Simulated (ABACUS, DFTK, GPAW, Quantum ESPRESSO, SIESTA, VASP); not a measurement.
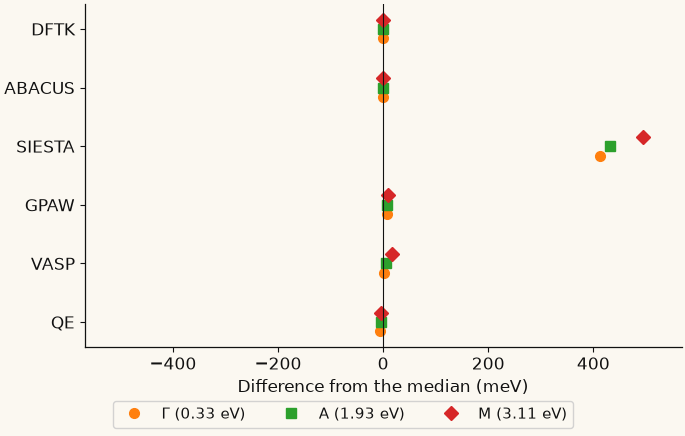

Lowest conduction level at each named k point, counted from the valence-band top at Γ, for wurtzite CuCl, space group P6_3mc (No. 186), 4 atoms in the cell; a = 3.910 Å, c = 6.420 Å (hexagonal axes). Six programs ran PBEsol (no spin polarisation, no spin-orbit coupling) on the same cell and 8×8×4 k mesh. The plot shows each result less the median of the plane-wave runs, which the legend gives. The cell is at −5 GPa in GPAW.

> What spread should one expect between these programs?

The plane-wave programs (GPAW, DFTK, Quantum ESPRESSO, ABACUS and VASP) agree within 21 meV at these points; their potentials differ as well, also in the shells treated as valence. SIESTA departs by up to +494 meV (at M).

```csv
program,kind,valence electrons,Γ (eV),A (eV),M (eV)
Quantum ESPRESSO,plane waves,52,0.327,1.925,3.102
VASP,plane waves,36,0.335,1.936,3.122
GPAW,plane waves,36,0.340,1.938,3.116
SIESTA,local basis,52,0.746,2.362,3.600
ABACUS,plane waves,52,0.332,1.930,3.106
DFTK,plane waves,52,0.333,1.930,3.106
```

Settings. GBRV 1.5 PBEsol, 762 eV cutoff, Fermi-Dirac smearing of 0.05 eV (Quantum ESPRESSO). VASP PAW PBE potentials, release 64 (Cu, Cl), 520 eV cutoff, Fermi-Dirac smearing of 0.05 eV (VASP 6.6.1). PAW data sets generated in the run's folder for this functional, 600 eV cutoff, Fermi-Dirac smearing of 0.05 eV (GPAW 26.7.0). PseudoDojo 0.4 standard (PBEsol files), Fermi-Dirac smearing of 0.05 eV (SIESTA 5.4.2). PseudoDojo NC SR 0.4.1 PBEsol standard, 1252 eV cutoff, Fermi-Dirac smearing of 0.05 eV (ABACUS 3.10.1). dojo.nc.sr.pbesol.v0_4_1.standard.upf (PBEsol), 1252 eV cutoff, Fermi-Dirac smearing of 0.05 eV (DFTK 0.8.2).

LDA, GGA and most meta-GGA functionals understate gaps. The usual form of CuCl is zincblende. VASP: the PAW data sets were made with another functional. SIESTA: the basis of atomic orbitals isn't converged, which shifts gaps and empty levels.

Wall-clock times with 4 atoms in the input: PBEsol single point in Quantum ESPRESSO, 75 s on 2 MPI ranks. The hosts were shared, so the times are rough. The version of Quantum ESPRESSO was 7.5.
